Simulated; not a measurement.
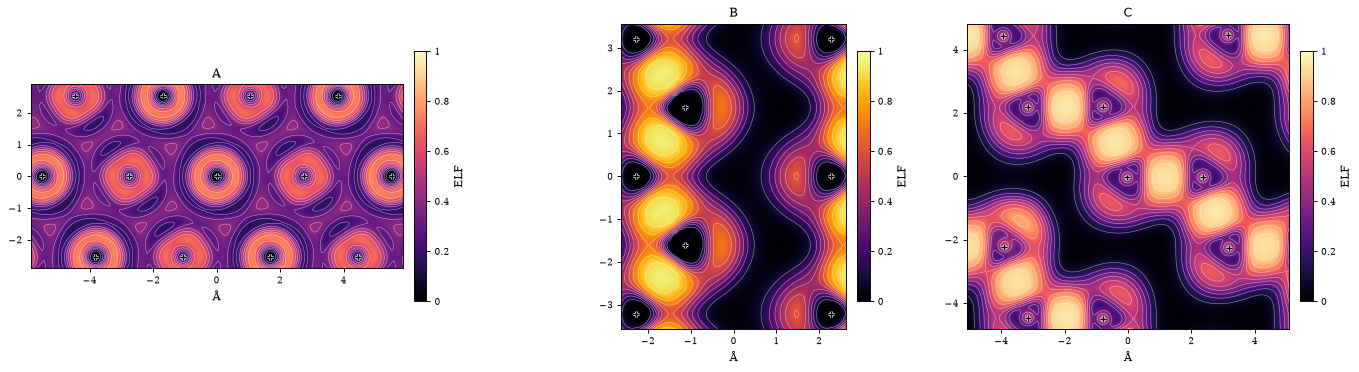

The electron localisation function of 3 systems, each on a plane through atoms (crosses mark nuclei in the plane).

These are results of an electronic-structure code, DFT PBE, scalar-relativistic, plane waves, PAW, not measurements.

System 1: BP, the (011) plane of the conventional cell. Space group F-43m; a structure from a database of computed crystals, not necessarily the ambient phase.

```yaml
crystal:
  lattice:
    - [4.54819, 0.00000, 0.00000]
    - [0.00000, 0.00000, -4.54819]
    - [0.00000, 4.54819, 0.00000]
  atoms:
    - { symbol: B, position: [0.50000, 0.50000, 0.00000] }
    - { symbol: B, position: [0.00000, 0.50000, 0.50000] }
    - { symbol: B, position: [0.00000, 0.00000, 0.00000] }
    - { symbol: B, position: [0.50000, 0.00000, 0.50000] }
    - { symbol: P, position: [0.25000, 0.75000, 0.25000] }
    - { symbol: P, position: [0.75000, 0.75000, 0.75000] }
    - { symbol: P, position: [0.75000, 0.25000, 0.25000] }
    - { symbol: P, position: [0.25000, 0.25000, 0.75000] }
```

System 2: Si (cell with a defect), the (100) plane of the calculation cell. 

System 3: TaRu, the (11̄0) plane of the calculation cell. Space group P4/mmm; computed without spin polarisation.

### Match each panel to its system.

Panel A is system 3, TaRu: the plane holds Ta and Ru. Ta–Ru (2.76 Å): the ELF is about 0.30 at the midpoint. Panel B is system 1, BP: the plane holds B and P. B–P (1.97 Å): the ELF peaks at about 0.95 between the atoms, as expected for a covalent bond. Panel C is system 2, Si: the plane holds Si. Si–Si (2.37 Å): the ELF peaks at about 0.95 between the atoms.

Wall time of the runs: PBE relaxation (31 atoms), 9.7 s on 4 threads; PBE cell relaxation (2 runs, 2 to 8 atoms), 1.9 to 59 s each on 1 to 4 threads. They ran on AMD EPYC 9R14 (Zen 4) or Intel Xeon 6975P-C (Granite Rapids). Launch command of the longest: `dft run input.yaml --threads 1 --pin off --max-ram 2560MiB --backend cpu --events-out ev --progress --plain --runs-dir out`. Each time covers all that its run computed. The hosts were shared, so the times are rough. The program was a development build.
